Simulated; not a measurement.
System: HgF₂ (space group Fm-3m).

Calculation: plane-wave DFT, no spin polarisation; energies at scaled volumes of the given cell, shape and fractions fixed, counted from the fit's minimum, third-order Birch-Murnaghan fit. All runs: no spin polarisation.

- k mesh: 8×8×8
- occupations: Fermi–Dirac
- smearing width: 0.05 eV
- potentials: built-in PAW

Settings that differ: LDA: density cutoff 1680 eV, wave cutoff 420 eV; PBEsol: density cutoff 1680 eV, wave cutoff 420 eV; r2SCAN: density cutoff 2000 eV, wave cutoff 500 eV; PBE: density cutoff 1680 eV, wave cutoff 420 eV.

What does the calculation give for the pressure against volume, with one curve for each functional? The cases: LDA; PBEsol; r2SCAN; PBE.

The fitted equilibrium volumes, smallest first, are LDA 13.515, PBEsol 14.161, r2SCAN 14.226, PBE 14.983 Å³/atom. The fitted bulk moduli, smallest first, are PBE 86.1, PBEsol 101.6, r2SCAN 105.5, LDA 119.8 GPa. For LDA, the pressure falls from 1.79 GPa at volume 13.32 Å³/atom to −9.67 GPa at 15.02 Å³/atom, and changes sign near 13.52 Å³/atom. For PBEsol, the pressure falls from 7.25 GPa at volume 13.32 Å³/atom to −5.14 GPa at 15.02 Å³/atom, and changes sign near 14.16 Å³/atom.

LDA:
```csv
volume (Å³/atom),pressure (GPa)
13.32,1.79
13.60,-0.77
13.89,-3.03
14.17,-5.02
14.45,-6.78
14.74,-8.32
15.02,-9.67
```

PBEsol:
```csv
volume (Å³/atom),pressure (GPa)
13.32,7.25
13.60,4.52
13.89,2.09
14.17,-0.06
14.45,-1.96
14.74,-3.65
15.02,-5.14
```

r2SCAN:
```csv
volume (Å³/atom),pressure (GPa)
13.32,8.17
13.60,5.27
13.89,2.70
14.17,0.42
14.45,-1.61
14.74,-3.41
15.02,-5.01
```

PBE:
```csv
volume (Å³/atom),pressure (GPa)
13.32,13.59
13.60,10.59
13.89,7.91
14.17,5.53
14.45,3.40
14.74,1.50
15.02,-0.20
```

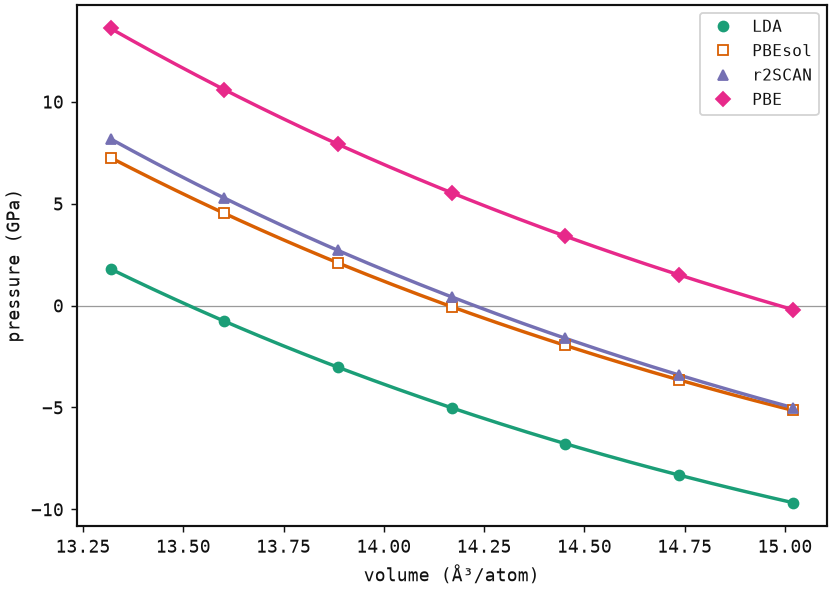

Caveats: the fit and the printed pressures may not fully agree, or the minimum may lie near the end of the range (PBE); spin-orbit coupling left out, heavy elements.

Timing: 32 timed runs behind this (inputs of 3 atoms) needed 1.4 to 13 s of wall time each (median 1.5 s), on 2 threads of Arm Neoverse N1 or Intel Xeon Platinum 8488C (Sapphire Rapids). For example: LDA single point (7 runs), 1.4 to 1.9 s each; PBE single point (7 runs), 1.4 to 2 s each; PBEsol single point (7 runs), 1.5 to 2.1 s each; LDA equation of state, 10 s; r2SCAN equation of state, 11 s; PBEsol equation of state, 13 s. The times give a sense of scale, and aren't a controlled comparison. The hosts were shared with other jobs. The program was a development build.
